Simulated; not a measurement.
## Run report: Ti, single-point calculation

The run: single-point calculation of Ti (I4/mmm, 1 atom in the cell). Method and program: DFT PBEsol, scalar-relativistic, plane waves, PAW, no spin polarisation.

The structure derives from an entry of the Crystallography Open Database. It belongs to a series of runs on one base structure; here: strain +0.0200 x Voigt [1, 0, 0, 0, 0, 0], atoms carried along. Figures and captions count atoms from 1; the log counts them from 0 in places.

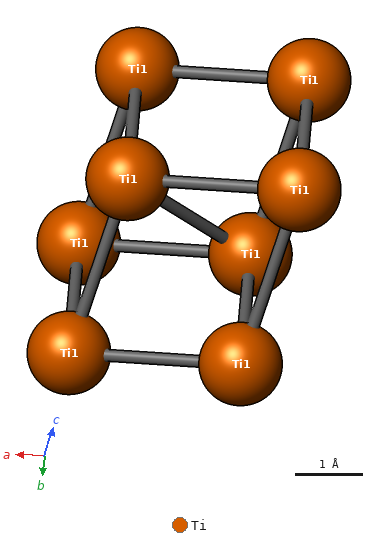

Fig. 1: The input geometry (ball-and-stick view of the cell of the calculation, seen at an oblique angle; atoms are numbered from 1 in the order of the input). An atom can appear more than once, as a periodic image. Near neighbours in the periodic cell (some may lie outside the picture): Ti has 8 Ti at 2.86 Å.

Summary

```csv
quantity,value
outcome,converged
space group (tolerance 0.01 Å),I4/mmm (139)
electrons treated,12
free energy,−2473.7637 eV
Fermi energy,12.429 eV
gap on the k-point mesh,none (metallic)
pressure,−8.35 GPa
largest force (length of the vector),under 0.001 eV/Å
hardware,"1 thread of Arm Neoverse V1, 24 GiB of memory available, shared host"
wall time,8.1 s
peak memory,0.4 GiB
```

The cell is under a tension of 8.4 GPa at this level, so it is not at its volume of zero pressure.

Input
```yaml
crystal:
  lattice:
    - [-1.67382, 1.641, 1.641]
    - [1.67382, -1.641, 1.641]
    - [1.67382, 1.641, -1.641]
  atoms:
    - { symbol: Ti, position: [0.0, 0.0, 0.0] }
basis:
  ecutwfc: 420
kpoints:
  mp_grid: { grid: [20, 20, 20] }
hamiltonian:
  xc: pbesol
scf:
  occupations: { method: gaussian, width: 0.15 }
output:
  forces: true
  stress: true
  eigenvalues: true
  write_density: true
  write_potential: true
  elf: true
  volumetric_format: npy
```

Run as:
```bash
dft run input.yaml --threads 1 --pin off --max-ram 2560MiB --backend cpu --events-out ev --progress --plain --runs-dir out
```

Output
```
Engine: dft, aarch64-unknown-linux-gnu
Pseudopotentials: kind: paw
Pseudopotential: Ti, paw, valence charge 12, recommended cutoff 420 eV (normal), Ti.paw
Functional definition: PBEsol
  exchange = pbesol_x
  correlation = pbesol_c
Crystal: 1 atoms, lattice volume = 18.030 Å³
Basis set: ecut = 420 eV, 369 PW (Γ), exchange–correlation on 40×40×40 points (8 copies of the dense FFT grid, shifted against one another)
Bands: 10, of which v1, the nominal top of the filled ones, is band 6 counted from 1 (5 counted from 0)
Symmetry: 16 space group operations
Space group: I4/mmm (ITA 139), of the structure as read, at distance tolerance 2.6e-5 Å
k-points: 641 of 8000
Non-local potential: Ti, projectors of the file, l = 0: 3, l = 1: 2, l = 2: 3, l = 3: 1
PAW form: soft (Blöchl's): semilocal exchange-correlation on the pseudo side does not see the compensation charge
PAW frozen core: Ti, regenerated for the run's functional, and the local potential with it (the file was generated under x = pbe(κ = 0.804, μ = 0.2195149727645171), c = pbe(β = 0.06672455060314922))
PAW one-centre angular grid: Ti, 590 points (default); XC on 64 Gauss nodes
Initial density: superposition of atomic densities (neutral atoms: chi_scale 0, normalization atom), corrected by the library's trained network
Initial wavefunctions: pseudopotential atomic-orbital guess
Functional: x = pbesol(κ = 0.804, μ = 0.12345679012345678), c = pbesol(β = 0.046)
SCF iter   1: F=—  HF=-2473.764721 eV  |F-HF|=—  |Δ(HF+E_count)|=         —  Δρ=4.73e-3  dr2=2.34e-3  ethr=1.77e-3  ⟨swp⟩=4.4  Hψ=33787  notcnv=0
preconditioner: auto → none  [metal: Δε(μ)=0.005 eV  Ē_g=4.005 eV  σ=0.150 eV  W_gap=0.02  n_scr=0 (ndim 8)  ℏωp=17.5 eV  f_vac=0.000  D(μ)=2.47/eV (n_scr^D=42)]
SCF iter   2: F=—  HF=-2473.763808 eV  |F-HF|=—  |Δ(HF+E_count)|=   9.13e-4  Δρ=1.43e-3  dr2=3.60e-4  ethr=1.95e-5  ⟨swp⟩=2.3  Hψ=15489  notcnv=0
SCF iter   3: F=—  HF=-2473.763743 eV  |F-HF|=—  |Δ(HF+E_count)|=   6.48e-5  Δρ=7.87e-4  dr2=5.00e-5  ethr=3.00e-6  ⟨swp⟩=2.2  Hψ=8482  notcnv=0
SCF iter   4: F=—  HF=-2473.763745 eV  |F-HF|=—  |Δ(HF+E_count)|=   2.41e-6  Δρ=1.55e-4  dr2=1.99e-6  ethr=4.16e-7  ⟨swp⟩=1.0  Hψ=6426  notcnv=0
iter 5 did not close the SCF: its close was put off for the readings that it lacked (scf_convergence_deferred on its scf_iter line)
SCF iter   5: F=-2473.763746 eV  HF=-2473.763746 eV  |F-HF|=4.16e-10  |Δ(HF+E_count)|=   1.86e-7  Δρ=1.29e-5  dr2=1.27e-8  ethr=1.66e-8  ⟨swp⟩=1.0  Hψ=6382  notcnv=0
SCF iter   6: F=-2473.763746 eV  HF=-2473.763746 eV  |F-HF|=5.91e-12  |Δ(HF+E_count)|=   1.13e-9  Δρ=7.33e-7  dr2=3.78e-11  ethr=1.06e-10  ⟨swp⟩=4.1  Hψ=28924  notcnv=0
SCF 1 converged in 6 iterations: F = -2473.763746 eV  dr2 = 3.78e-11
  greatest PAW one-centre occupation: 0.999 electrons in one spin orbital (limit 2), on the Ti atom at site 0 (counted from 0), in its partial waves of l = 0
SCF converged after 6 iterations
Free energy (F): -2473.763746 eV
Harris-Foulkes:  -2473.763746 eV  (|F-HF|=5.91e-12)
Internal energy: -2473.735972 eV  (E = F + TS)
E sigma→0 (E₀):  -2473.749859 eV
Entropy (-TS):   -0.027774 eV (-27.774 meV/atom)
Fermi energy:    12.429016 eV
--- Per-component energies (eV) ---
  E_band       = -164.379747
  E_kinetic    = 271.331074
  E_local      = -834.173782  (includes V_loc(G=0)·N_el)
  E_nonlocal   = 9.606352
  E_hartree    = 340.071605
  E_xc         = -96.192113
  E_vxc        = -120.827853  (∫ρ·V_xc dr)
  E_paw        = -1022.465959  (= ΣΔE_a)
  E_vpaw       = -170.458762  (= ΣTr[D̂ρ^β])
  E_aug_tail   = 0.000114  (compensation charges beyond the density's cutoff)
  E_ewald      = -1142.052647
  E_core_change = 0.139384  (= ΣΔE_core)
  E_smearing   = -0.027774  (= −TS)
  E_closure    = -0.000000  (closes the sum)
  Σ components = -2473.763746   (vs F -2473.763746, Δ=0.00e0)
--- Forces (eV/Å), atoms counted from 1 ---
  atom   1  Ti    -0.00000000    -0.00000000     0.00000000
  max |Σ_I F_I| component: 7.40e-32 eV/Å
--- Stress (GPa, compression-positive) ---
       -8.026935      -0.000000      -0.000000
       -0.000000      -8.516380       0.000000
       -0.000000       0.000000      -8.516380
  P = ⅓ Tr σ = -8.3532 GPa (-83.532 kbar)
--- Band table (eV; the first three rows and the last of 641) ---
  k-point 0: bands = ["-43.9055", "-19.9111", "-19.9111", "-19.9094", "6.5707", "13.3404", "13.3404", "13.4724", "14.9995", "15.1534"]
  k-point 1: bands = ["-43.9027", "-19.9258", "-19.9158", "-19.9102", "6.6532", "13.3317", "13.3378", "13.4978", "14.9656", "15.1437"]
  k-point 2: bands = ["-43.8946", "-19.9705", "-19.9295", "-19.9103", "6.8961", "13.2568", "13.2946", "13.6499", "14.8713", "15.1337"]
  k-point 640: bands = ["-43.7081", "-20.3448", "-20.3225", "-20.3225", "10.4179", "10.4681", "16.1746", "16.2101", "16.2101", "20.1092"]
```

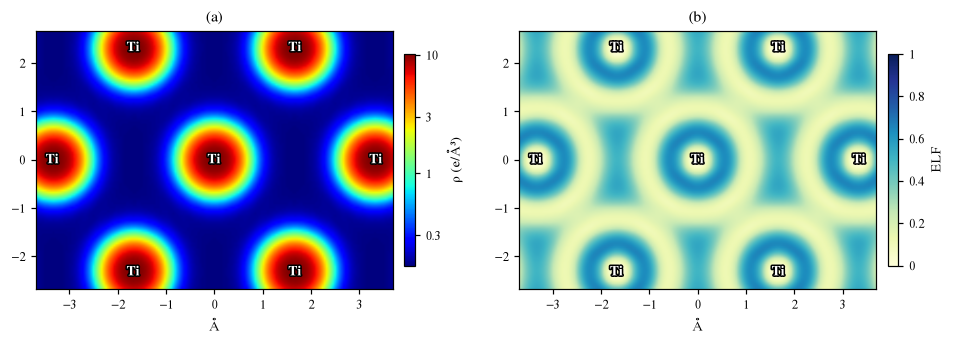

Fig. 2: (a) valence charge density (pseudo); (b) electron localisation function on the (11̄0) plane of the conventional cell. The section cuts through Ti sites. Ti–Ti (2.86 Å): the density is about 0.18 e/Å³ at the midpoint; the ELF is about 0.20 at the midpoint; no localised pair between them. Away from the nuclei the density in this plane falls to 0.17 e/Å³ at its lowest. The ELF has a maximum of about 0.55 in the space between the atoms. The strong features right at Ti lie inside the PAW spheres (semicore, d or f shells) and say nothing about bonding. The fields are those of the smooth PAW valence density.

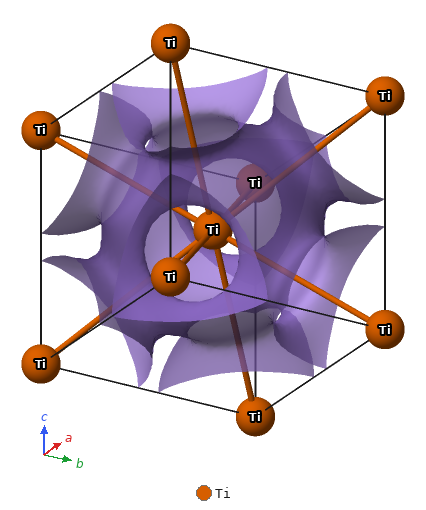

Fig. 3: Isosurface of the electron localisation function at 0.4 (purple), seen at an oblique angle. Core shells and regions of very low density are left out. Sticks mark near contacts. The outline is the cell set on symmetry axes. Values along some short contacts: Ti–Ti (2.86 Å): the ELF is about 0.20 at the midpoint (no shared electron pair).
